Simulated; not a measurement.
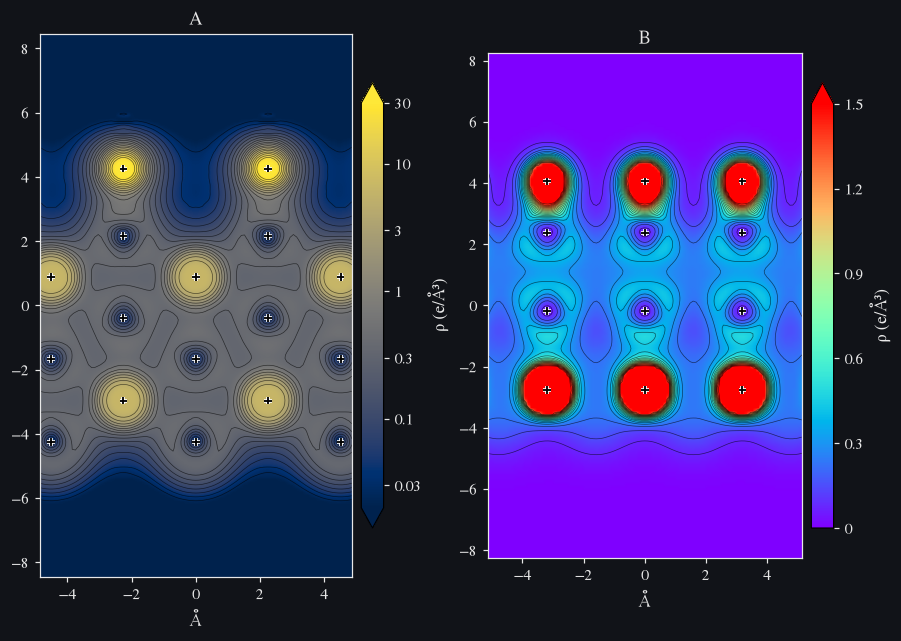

The valence pseudo-density of 2 systems, each on a plane through atoms (crosses mark nuclei in the plane).

The calculation used DFT PBEsol, scalar-relativistic, plane waves, PAW.

System 1: Si4NiMo2 (slab), the (11̄0) plane of the calculation cell, a cut from vacuum to vacuum. Relaxed with some atoms or directions held in place (force components of up to 0.6 eV/Å remain); the program warned that a starting moment wasn't kept; spin-polarised.

```
CELL_PARAMETERS angstrom
3.19007 0.00000 0.00000
0.00000 3.19007 0.00000
0.00000 0.00000 25.49082
ATOMIC_POSITIONS crystal
Si 0.00000 0.00000 0.33345
Mo 0.50000 0.50000 0.38406
Si 0.00000 0.00000 0.43467
Si 0.50000 0.50000 0.48468
Mo 0.00000 0.00000 0.53483
Si 0.50000 0.50000 0.58515
Ni 0.50000 0.50000 0.66759
```

System 2: Si4Mo2N (slab), the (100) plane of the calculation cell, a cut from vacuum to vacuum. Relaxed with some atoms or directions held in place (force components of up to 0.6 eV/Å remain); computed without spin polarisation.

```xyz
7
Lattice="3.1901 0.0000 0.0000 0.0000 3.1901 0.0000 0.0000 0.0000 25.4908" Properties=species:S:1:pos:R:3 pbc="T T T"
Si    0.0000    0.0000    8.4999
Mo    1.5950    1.5950    9.7900
Si    0.0000    0.0000   11.0801
Si    1.5950    1.5950   12.3633
Mo    0.0000    0.0000   13.6287
Si    1.5950    1.5950   14.9290
N     1.5950    1.5950   16.6042
```

Match each panel to its system.

Answer. Panel A is system 1, Si4NiMo2: the plane holds Si, Mo and Ni. Si–Ni (2.10 Å): the density is about 0.69 e/Å³ at the midpoint. Panel B is system 2, Si4Mo2N: the plane holds Mo, Si and N. Si–N (1.68 Å): ρ is about 1.2 e/Å³ halfway.

Of two timed runs behind this (PBEsol relaxation; inputs of 7 atoms), the shorter needed 55 s of wall time and the longer 4 min, on one thread of Intel Xeon Platinum 8488C (Sapphire Rapids). Launch command: `dft run input.yaml --threads 1 --pin off --max-ram 2560MiB --backend cpu --events-out ev --progress --plain --runs-dir out`. The hosts were shared, and the program was a development build.
